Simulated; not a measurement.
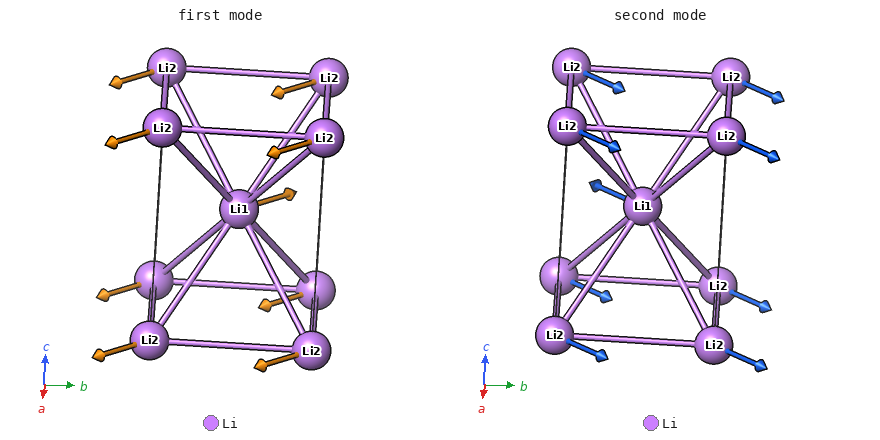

The system is Li (Fm-3m, No. 225; 2 atoms in the cell); the picture shows the reference structure; its two panels give the patterns of the first and the second mode as arrows. 
- The energy is mapped over two normal modes frozen in (zone-centre modes of the 2-atom cell of this scan, which folds in the wave vector (0, 1/2, 1/2) of the primitive cell).
- The first coordinate is: amplitude of mode 4 (255 cm⁻¹), largest displacement; the second: amplitude of mode 5 (255 cm⁻¹), largest displacement.
- Nothing is relaxed (the cell and all other modes fixed).
- The scan uses an 11 × 11 grid; 21 points were computed and 100 follow by symmetry.
- Points are written as (first, second).
- Energies are in meV per cell, from the lowest grid point.
- Level of theory: DFT PBE+D3(BJ), scalar-relativistic, plane waves, PAW. Settings: cutoff 520 eV, k-mesh 16×16×12 in the order of the run's cell vectors, gaussian smearing 0.15 eV, no spin polarisation.

Its coordinates:

```xyz
2
Lattice="0.0000 -2.0886 -2.0886 0.0000 2.0886 -2.0886 4.1772 0.0000 0.0000" Properties=species:S:1:pos:R:3 pbc="T T T"
Li    2.0886    0.0000   -2.0886
Li    0.0000    0.0000    0.0000
```

Range: amplitude of mode 4 (255 cm⁻¹), largest displacement from −0.425 to 0.425 Å; amplitude of mode 5 (255 cm⁻¹), largest displacement from −0.425 to 0.425 Å.

### What landscape does the calculation give?

The lowest grid point is at (0.000 Å, 0.000 Å). No other kind of well shows on this grid. The highest grid point, (−0.425 Å, −0.425 Å), lies 332 meV above the lowest.

```tsv
second ↓, first →	−0.425	−0.340	−0.255	−0.170	−0.085	0.000	0.085	0.170	0.255	0.340	0.425
0.425	332	310	296	289	285	283	285	289	296	310	332
0.340	310	262	227	203	190	186	190	203	227	262	310
0.255	296	227	173	135	113	106	113	135	173	227	296
0.170	289	203	135	86	57	48	57	86	135	203	289
0.085	285	190	113	57	23	12	23	57	113	190	285
0.000	283	186	106	48	12	0	12	48	106	186	283
−0.085	285	190	113	57	23	12	23	57	113	190	285
−0.170	289	203	135	86	57	48	57	86	135	203	289
−0.255	296	227	173	135	113	106	113	135	173	227	296
−0.340	310	262	227	203	190	186	190	203	227	262	310
−0.425	332	310	296	289	285	283	285	289	296	310	332
```

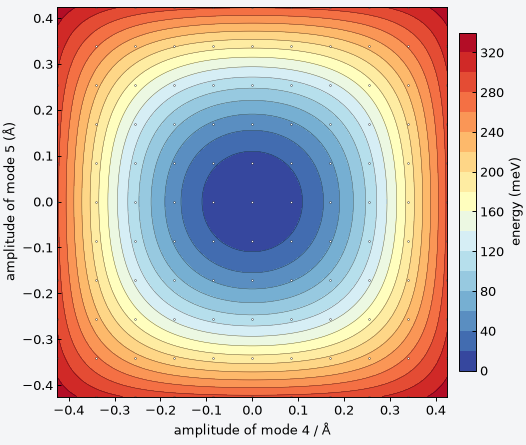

The picture shows filled contours, dots at the grid points. Between grid points the surface is interpolated.

Time for the 21 points that were run: 4.7 min on 1 thread of Arm Neoverse V1, with other jobs on the host.
